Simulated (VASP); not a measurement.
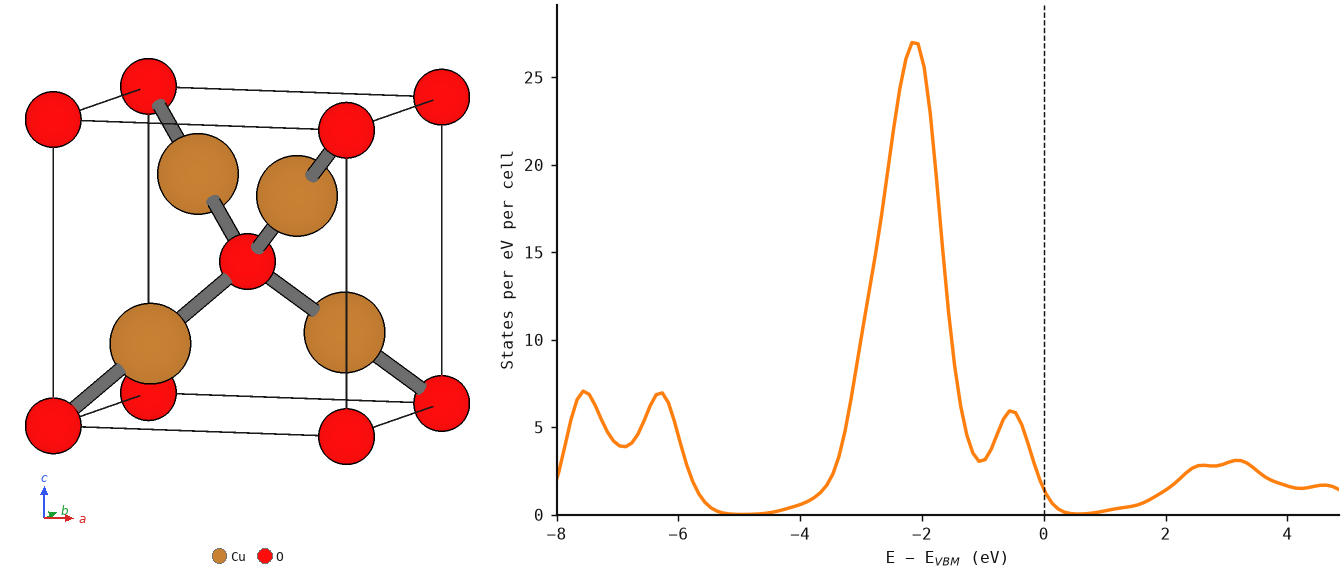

Density of states, beside the structure. Energies are counted from the top of the valence band. The DOS curve is built from the levels of the k mesh with Gaussians 0.55 eV wide, which also blur the band edges; ripples of that width can come from the mesh.

Calculation on Cu₂O, space group Pn-3m, 6 atoms in the cell; cubic a = 4.231 Å.

VASP; TB-mBJ, VASP PAW PBE potentials, release 64 (Cu, O), no spin polarisation, no spin-orbit coupling, 6×6×6 k mesh, 520 eV cutoff, Gaussian smearing of 0.03 eV.

Is there a gap at the Fermi level, and how wide?

Answer. There is a gap; over the k points computed it is 0.84 eV (direct to within 0.02 eV).

Where is the tallest peak of the filled states in the window?

Answer. Within the window shown, the tallest peak of the filled states lies 2.2 eV under the valence-band top, at about 27 states per eV and cell.

The PAW data sets were made with another functional. This is a model potential built to give gaps, with no total energy. The cell was derived from a database entry in an earlier step, so it needn't be the measured one.

The TB-mBJ band structure behind this (6 atoms in its input) needed 92 s on 2 MPI ranks of Intel Xeon 6975P-C (Granite Rapids). The command was `mpirun -np 2 vasp_std > vasp.out`. The host was shared, so the time is rough.
